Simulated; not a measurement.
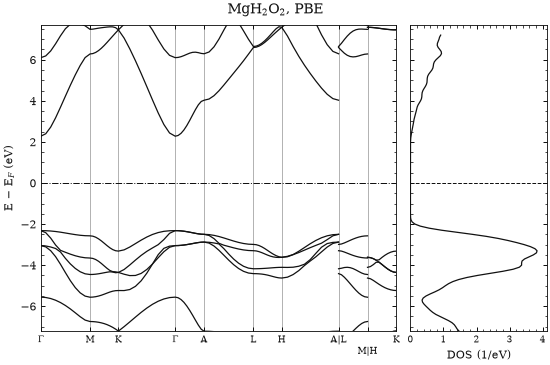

Band structure and density of states. Energies are counted from the Fermi level. The DOS curve is built from the levels of the k mesh with Gaussians 0.55 eV wide, which also blur the band edges; ripples of that width can come from the mesh.

The material is MgH₂O₂, space group P-3m1, 5 atoms in the cell, relaxed with r2SCAN+rVV10; a = 3.134 Å, c = 4.613 Å (hexagonal axes).

Method: PBE, built-in PAW set, no spin polarisation, no spin-orbit coupling, 12×12×6 k mesh, 420 eV cutoff, Fermi-Dirac smearing of 0.02 eV.

**What does the band structure say about the gap?**

An insulator. The gap along this path is 4.60 eV and direct: both edges lie at Γ.

**How much do the top valence band and the lowest conduction band disperse along the path?**

The top valence band spans 1.4 eV and the lowest conduction band 5.3 eV.

**What are the direct gaps at M, A and L?**

The direct gaps are 8.86 eV at M, 6.53 eV at A and 9.59 eV at L.

LDA, GGA and most meta-GGA functionals understate gaps. The cell is at 5 GPa in this functional.
